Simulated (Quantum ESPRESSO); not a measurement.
Geometry relaxation of TiMo

The run: geometry relaxation of TiMo (P2/m, 2 atoms in the cell). Method and program: Kohn-Sham DFT of a periodic cell, PBEsol, GBRV 1.5 PBEsol, no spin polarisation (Quantum ESPRESSO 7.5).

The structure derives from a Materials Project entry.

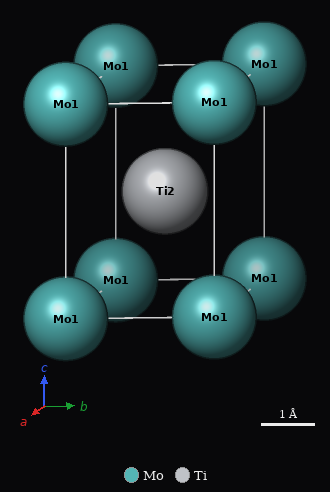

**Figure 1.** The structure as given in the input (spheres-only view of the cell of the calculation, seen slightly off an axis; atoms are numbered from 1 in the order of the input).

### Key numbers

| quantity | value |
| --- | --- |
| outcome | converged |
| space group (tolerance 0.01 Å) | P2/m (10) |
| electrons treated | 26 |
| free energy | −3517.0374 eV |
| Fermi energy | 17.241 eV |
| gap on the k-point mesh | none (metallic) |
| pressure | −7.22 GPa |
| final volume | 31.98 Å³ |
| largest force (length of the vector) | under 0.001 eV/Å |
| hardware | 2 threads of Intel Xeon @ 2.50GHz (Skylake/Cascade Lake), 32 GiB of memory available, shared host |
| wall time | 41 s (CPU time 81 s) |
| peak memory | 0.22 GiB |

### Remarks

Notes on the run: negative rho. The cell is under a tension of 7.2 GPa at this level, so it is not at its equilibrium volume.

### Input file
```
&CONTROL
  calculation = 'relax'
  prefix = 'pwscf'
  outdir = './tmp'
  pseudo_dir = './pseudo'
  tprnfor = .true.
  tstress = .true.
  disk_io = 'low'
  nstep = 40
  forc_conv_thr = 0.0004
  etot_conv_thr = 1d-05
/
&SYSTEM
  ibrav = 0
  nat = 2
  ntyp = 2
  ecutwfc = 45
  ecutrho = 360
  nbnd = 20
  occupations = 'smearing'
  smearing = 'fd'
  degauss = 0.00367493
/
&ELECTRONS
  conv_thr = 4d-10
  electron_maxstep = 120
  mixing_beta = 0.5
/
&IONS
  ion_dynamics = 'bfgs'
/
ATOMIC_SPECIES
Mo    95.9500 mo_pbesol_v1.uspp.F.UPF
Ti    47.8670 ti_pbesol_v1.4.uspp.F.UPF
CELL_PARAMETERS angstrom
   1.6053741142   -2.3683907048    0.0000000000
   1.5817698858    2.3524549848    0.0000000000
   0.0000000000    0.0000000000    4.2507215034
ATOMIC_POSITIONS crystal
Mo     0.0000000000    0.0000000000    0.0000000000
Ti     0.5000000000    0.5000000000    0.5000000000
K_POINTS automatic
8 8 5 0 0 0
```

Launched with:
```bash
OMP_NUM_THREADS=1 mpirun -n 2 pw.x -nk 2 -in pw.in > pw.out
```

### What the program printed
```
This program is part of the open-source Quantum ESPRESSO suite
     for quantum simulation of materials; please cite
         "P. Giannozzi et al., J. Phys.:Condens. Matter 21 395502 (2009);
         "P. Giannozzi et al., J. Phys.:Condens. Matter 29 465901 (2017);
         "P. Giannozzi et al., J. Chem. Phys. 152 154105 (2020);
          URL
     in publications or presentations arising from this work. More details at

     Message from routine setup:
     using ibrav=0 with symmetry is DISCOURAGED, use correct ibrav instead

     K-points division:     npool     =       2
     Subspace diagonalization in iterative solution of the eigenvalue problem:
     a serial algorithm will be used

     G-vector sticks info
     --------------------
     sticks:   dense  smooth     PW     G-vecs:    dense   smooth      PW
     Sum         777     387    129                24901     8825    1719

     Using Slab Decomposition

     bravais-lattice index     =            0
     lattice parameter (alat)  =       5.4069  a.u.
     unit-cell volume          =     215.7943 (a.u.)^3
     number of atoms/cell      =            2
     number of atomic types    =            2
     number of electrons       =        26.00
     number of Kohn-Sham states=           20
     kinetic-energy cutoff     =      45.0000  Ry
     charge density cutoff     =     360.0000  Ry
     scf convergence threshold =      4.0E-10
     mixing beta               =       0.5000
     number of iterations used =            8  plain     mixing
     energy convergence thresh.=      1.0E-05
     force convergence thresh. =      4.0E-04
     Exchange-correlation= SLA  PW   PSX  PSC
                           (   1   4  10   8   0   0   0)
     nstep                     =           40

     celldm(1)=   5.406896  celldm(2)=   0.000000  celldm(3)=   0.000000
     celldm(4)=   0.000000  celldm(5)=   0.000000  celldm(6)=   0.000000

     crystal axes: (cart. coord. in units of alat)
               a(1) = (   0.561083  -0.827760   0.000000 )
               a(2) = (   0.552833   0.822190   0.000000 )
               a(3) = (   0.000000   0.000000   1.485640 )

     reciprocal axes: (cart. coord. in units 2 pi/alat)
               b(1) = (  0.894726 -0.601606  0.000000 )
               b(2) = (  0.900786  0.610583 -0.000000 )
               b(3) = ( -0.000000  0.000000  0.673111 )

     PseudoPot. # 1 for Mo read from file:
     mo_pbesol_v1.uspp.F.UPF
     Pseudo is Ultrasoft + core correction, Zval = 14.0
     Generated by new atomic code, or converted to UPF format
     Using radial grid of  889 points,  6 beta functions with:
                l(1) =   0
                l(2) =   0
                l(3) =   1
                l(4) =   1
                l(5) =   2
                l(6) =   2
     Q(r) pseudized with  6 coefficients,  rinner =    1.000   1.000   1.000
                                                       1.000   1.000

     PseudoPot. # 2 for Ti read from file:
     ti_pbesol_v1.4.uspp.F.UPF
     Pseudo is Ultrasoft + core correction, Zval = 12.0
     Generated by new atomic code, or converted to UPF format
     Using radial grid of  851 points,  6 beta functions with:
                l(1) =   0
                l(2) =   0
                l(3) =   1
                l(4) =   1
                l(5) =   2
                l(6) =   2
     Q(r) pseudized with  6 coefficients,  rinner =    1.000   1.000   1.000
                                                       1.000   1.000

     atomic species   valence    mass     pseudopotential
     Mo               14.00    95.95000     Mo( 1.00)
     Ti               12.00    47.86700     Ti( 1.00)

      4 Sym. Ops., with inversion, found

   Cartesian axes

     site n.     atom                  positions (alat units)
         1        Mo     tau(   1) = (   0.0000000   0.0000000   0.0000000  )
         2        Ti     tau(   2) = (   0.5569581  -0.0027848   0.7428199  )

     number of k points=   102  Fermi-Dirac smearing, width (Ry)=  0.0037

     Number of k-points >= 100: set verbosity='high' to print them.

     Dense  grid:    24901 G-vectors     FFT dimensions: (  36,  36,  50)

     Smooth grid:     8825 G-vectors     FFT dimensions: (  24,  24,  36)

     Check: negative core charge=   -0.000011

     Initial potential from superposition of free atoms

     starting charge      24.9990, renormalised to      26.0000

     negative rho (up, down):  7.013E-04 0.000E+00
     Starting wfcs are   23 randomized atomic wfcs

     Self-consistent Calculation

     iteration #  1     ecut=    45.00 Ry     beta= 0.50
     Davidson diagonalization with overlap
     ethr =  1.00E-02,  avg # of iterations =  2.9

     negative rho (up, down):  5.184E-04 0.000E+00

     total energy              =    -256.32047970 Ry
     estimated scf accuracy    <       3.73781124 Ry

     iteration #  2     ecut=    45.00 Ry     beta= 0.50
     Davidson diagonalization with overlap
     ethr =  1.00E-02,  avg # of iterations =  3.0

     negative rho (up, down):  4.821E-04 0.000E+00

     total energy              =    -257.71688148 Ry
     estimated scf accuracy    <      13.71570322 Ry

     iteration #  3     ecut=    45.00 Ry     beta= 0.50
     Davidson diagonalization with overlap
     ethr =  1.00E-02,  avg # of iterations =  2.2

     negative rho (up, down):  4.812E-04 0.000E+00

     total energy              =    -258.69353500 Ry
     estimated scf accuracy    <       1.44964489 Ry

     iteration #  4     ecut=    45.00 Ry     beta= 0.50
     Davidson diagonalization with overlap
     ethr =  5.58E-03,  avg # of iterations =  1.0

     negative rho (up, down):  4.725E-04 0.000E+00

     total energy              =    -258.72395433 Ry
     estimated scf accuracy    <       1.41276521 Ry

     iteration #  5     ecut=    45.00 Ry     beta= 0.50
     Davidson diagonalization with overlap
     ethr =  5.43E-03,  avg # of iterations =  1.1

     negative rho (up, down):  6.185E-04 0.000E+00

     total energy              =    -258.38516814 Ry
     estimated scf accuracy    <       1.56052849 Ry

     iteration #  6     ecut=    45.00 Ry     beta= 0.50
     Davidson diagonalization with overlap
     ethr =  5.43E-03,  avg # of iterations =  1.5

     negative rho (up, down):  6.782E-04 0.000E+00

     total energy              =    -258.52465449 Ry
     estimated scf accuracy    <       0.08208024 Ry

     iteration #  7     ecut=    45.00 Ry     beta= 0.50
     Davidson diagonalization with overlap
     ethr =  3.16E-04,  avg # of iterations =  3.4

     negative rho (up, down):  5.882E-04 0.000E+00

     total energy              =    -258.49110283 Ry
     estimated scf accuracy    <       1.43906789 Ry

     iteration #  8     ecut=    45.00 Ry     beta= 0.50
     Davidson diagonalization with overlap
     ethr =  3.16E-04,  avg # of iterations =  2.0

     negative rho (up, down):  5.728E-04 0.000E+00

     total energy              =    -258.51154554 Ry
     estimated scf accuracy    <       0.26789167 Ry

     iteration #  9     ecut=    45.00 Ry     beta= 0.50
     Davidson diagonalization with overlap
     ethr =  3.16E-04,  avg # of iterations =  1.0

     negative rho (up, down):  5.862E-04 0.000E+00

     total energy              =    -258.51602901 Ry
     estimated scf accuracy    <       0.12035695 Ry

     iteration # 10     ecut=    45.00 Ry     beta= 0.50
     Davidson diagonalization with overlap
     ethr =  3.16E-04,  avg # of iterations =  1.0

     negative rho (up, down):  5.756E-04 0.000E+00

     total energy              =    -258.50797668 Ry
     estimated scf accuracy    <       0.16339046 Ry

     iteration # 11     ecut=    45.00 Ry     beta= 0.50
     Davidson diagonalization with overlap
     ethr =  3.16E-04,  avg # of iterations =  1.0

     negative rho (up, down):  5.676E-04 0.000E+00

     total energy              =    -258.49900279 Ry
     estimated scf accuracy    <       0.10153538 Ry

     iteration # 12     ecut=    45.00 Ry     beta= 0.50
     Davidson diagonalization with overlap
     ethr =  3.16E-04,  avg # of iterations =  1.0

     negative rho (up, down):  5.543E-04 0.000E+00

     total energy              =    -258.49591963 Ry
     estimated scf accuracy    <       0.03422033 Ry

     iteration # 13     ecut=    45.00 Ry     beta= 0.50
     Davidson diagonalization with overlap
     ethr =  1.32E-04,  avg # of iterations =  1.1

     negative rho (up, down):  5.456E-04 0.000E+00

     total energy              =    -258.49731219 Ry
     estimated scf accuracy    <       0.00329105 Ry

     iteration # 14     ecut=    45.00 Ry     beta= 0.50
     Davidson diagonalization with overlap
     ethr =  1.27E-05,  avg # of iterations =  1.8

     negative rho (up, down):  5.432E-04 0.000E+00

     total energy              =    -258.49746836 Ry
     estimated scf accuracy    <       0.00036566 Ry

     iteration # 15     ecut=    45.00 Ry     beta= 0.50
     Davidson diagonalization with overlap
     ethr =  1.41E-06,  avg # of iterations =  2.0

     negative rho (up, down):  5.407E-04 0.000E+00

     total energy              =    -258.49747719 Ry
     estimated scf accuracy    <       0.00004287 Ry

     iteration # 16     ecut=    45.00 Ry     beta= 0.50
     Davidson diagonalization with overlap
     ethr =  1.65E-07,  avg # of iterations =  2.1

     negative rho (up, down):  5.408E-04 0.000E+00

     total energy              =    -258.49748246 Ry
     estimated scf accuracy    <       0.00000550 Ry

     iteration # 17     ecut=    45.00 Ry     beta= 0.50
     Davidson diagonalization with overlap
     ethr =  2.12E-08,  avg # of iterations =  2.0

     negative rho (up, down):  5.408E-04 0.000E+00

     total energy              =    -258.49748333 Ry
     estimated scf accuracy    <       0.00000030 Ry

     iteration # 18     ecut=    45.00 Ry     beta= 0.50
     Davidson diagonalization with overlap
     ethr =  1.14E-09,  avg # of iterations =  1.7

     negative rho (up, down):  5.407E-04 0.000E+00

     total energy              =    -258.49748330 Ry
     estimated scf accuracy    <       0.00000023 Ry

     iteration # 19     ecut=    45.00 Ry     beta= 0.50
     Davidson diagonalization with overlap
     ethr =  9.03E-10,  avg # of iterations =  1.0

     negative rho (up, down):  5.407E-04 0.000E+00

     total energy              =    -258.49748328 Ry
     estimated scf accuracy    <       0.00000007 Ry

     iteration # 20     ecut=    45.00 Ry     beta= 0.50
     Davidson diagonalization with overlap
     ethr =  2.73E-10,  avg # of iterations =  2.0

     negative rho (up, down):  5.407E-04 0.000E+00

     total energy              =    -258.49748329 Ry
     estimated scf accuracy    <          3.4E-09 Ry

     iteration # 21     ecut=    45.00 Ry     beta= 0.50
     Davidson diagonalization with overlap
     ethr =  1.30E-11,  avg # of iterations =  2.0

     negative rho (up, down):  5.407E-04 0.000E+00

     End of self-consistent calculation

     Number of k-points >= 100: set verbosity='high' to print the bands.

     the Fermi energy is    17.2415 ev

!    total energy              =    -258.49748329 Ry
     estimated scf accuracy    <          2.0E-11 Ry
     smearing contrib. (-TS)   =      -0.00149292 Ry
     internal energy E=F+TS    =    -258.49599038 Ry

     The total energy is F=E-TS. E is the sum of the following terms:
     one-electron contribution =     -57.55724139 Ry
     hartree contribution      =      41.60260905 Ry
     xc contribution           =     -37.13750736 Ry
     ewald contribution        =    -205.40385067 Ry

     convergence has been achieved in  21 iterations

     negative rho (up, down):  5.407E-04 0.000E+00

     Forces acting on atoms (cartesian axes, Ry/au):

     atom    1 type  1   force =     0.00000000    0.00000000    0.00000000
     atom    2 type  2   force =     0.00000000    0.00000000    0.00000000

     Total force =     0.000000     Total SCF correction =     0.000000

     Computing stress (Cartesian axis) and pressure

     negative rho (up, down):  5.407E-04 0.000E+00
          total   stress  (Ry/bohr**3)                   (kbar)     P=      -72.21
  -0.00057452   0.00003558   0.00000000          -84.51        5.23        0.00
   0.00003558  -0.00049636   0.00000000            5.23      -73.02        0.00
   0.00000000   0.00000000  -0.00040174            0.00        0.00      -59.10

     BFGS Geometry Optimization
     Energy error            =      0.0E+00 Ry
     Gradient error          =      0.0E+00 Ry/Bohr

     bfgs converged in   1 scf cycles and   0 bfgs steps
     (criteria: energy <  1.0E-05 Ry, force <  4.0E-04 Ry/Bohr)

     End of BFGS Geometry Optimization

     Final energy             =    -258.4974832929 Ry
Begin final coordinates

ATOMIC_POSITIONS (crystal)
Mo               0.0000000000        0.0000000000        0.0000000000
Ti               0.5000000000        0.5000000000        0.5000000000
End final coordinates

=------------------------------------------------------------------------------=
   JOB DONE.
=------------------------------------------------------------------------------=
```

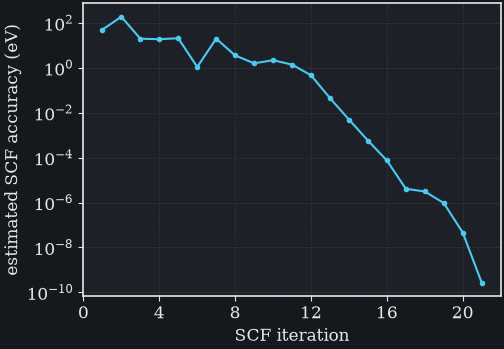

**Figure 2.** Convergence of the self-consistent field: estimated SCF accuracy against the iteration. The field takes 21 iterations in all.
